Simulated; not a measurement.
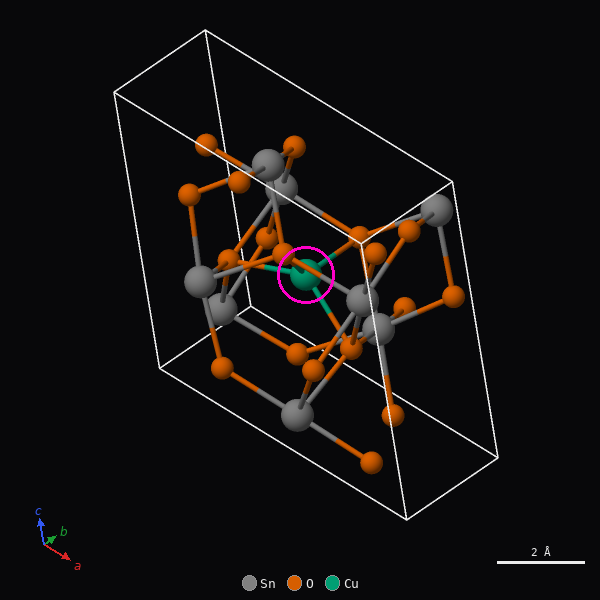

Ball-and-stick drawing of the structure, looking slightly off an axis. The supercell is drawn as a box. The host is SnO2, in a cell of 24 sites, and the cell is neutral. A ring marks the defect's site.

What defect is present?

Answer. An interstitial copper atom. It is bonded to four O at about 2.0 Å. Some metal-metal contacts may not be counted.

Run with DFT PBE, scalar-relativistic, plane waves, PAW and these settings: 420 eV cutoff, a 3×3×3 k-point grid, Gaussian smearing of 0.01 eV, collinear spins.

Is the defect spin-polarised?

Answer. No net moment in this solution.

The atoms were relaxed in the host's cell with the program, DFT PBE, scalar-relativistic, plane waves, PAW.

Timing: the PBE relaxation behind this (25 atoms in its input) took 3.2 min on 4 threads of Arm Neoverse V2, with a peak memory of 1.7 GiB. The machine was shared, and the program was a development build.
